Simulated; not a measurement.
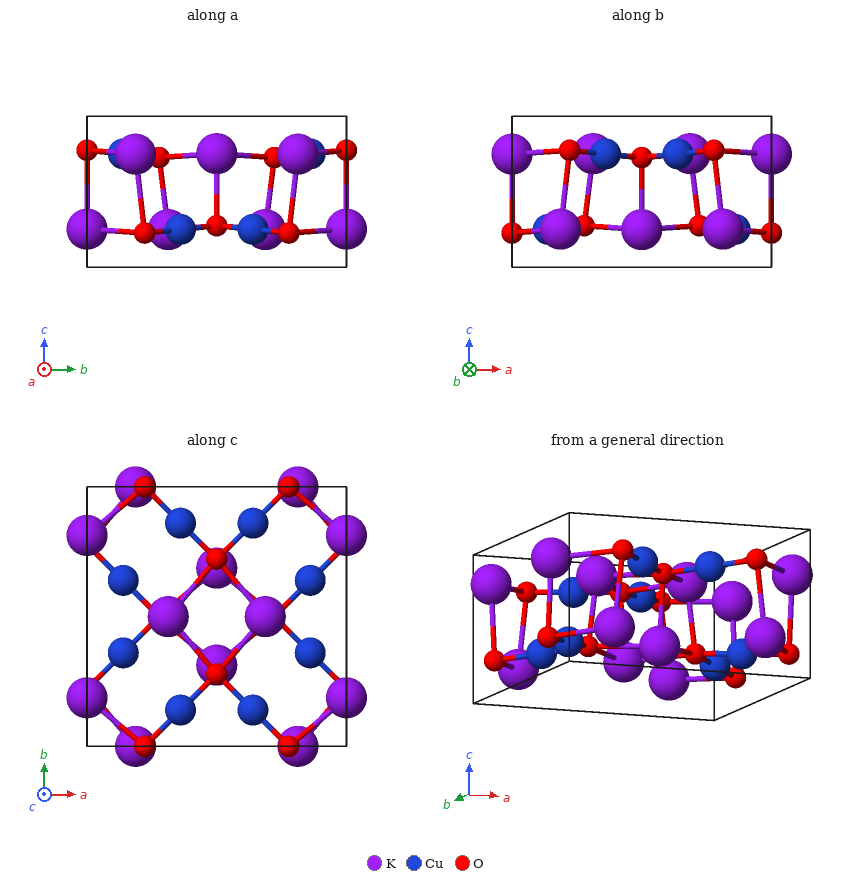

View along the a axis, along the b axis, along the c axis and from a general direction, drawn as a ball-and-stick model. The wireframe shows the conventional unit cell.

Lattice: a = 9.440 Å, b = 9.440 Å, c = 5.492 Å, α = 90.00°, β = 90.00°, γ = 90.00°.

Bond cut-offs: Cu–O up to 2.34 Å, K–O up to 3.33 Å (cut-off distances).

**Determine the stoichiometry.**

KCuO. The cell holds 8 K, 8 Cu, 8 O, counting shared atoms by their share.

**Which of the Bravais lattices applies?**

Body-centred tetragonal.

**How far does the bonding extend?**

With all bonds counted the structure is a three-dimensional framework. Leaving out the bonds to K, what remains is separate Cu4O4 groups.

Shown is a structure as deposited in the Crystallography Open Database, scaled to 102.9 % of the listed volume, as it stood before any relaxation. It went into a calculation with the program.

Run time: the run behind this (12 atoms in its input) needed 62 s on 2 threads (processor not recorded). The program was a development build.
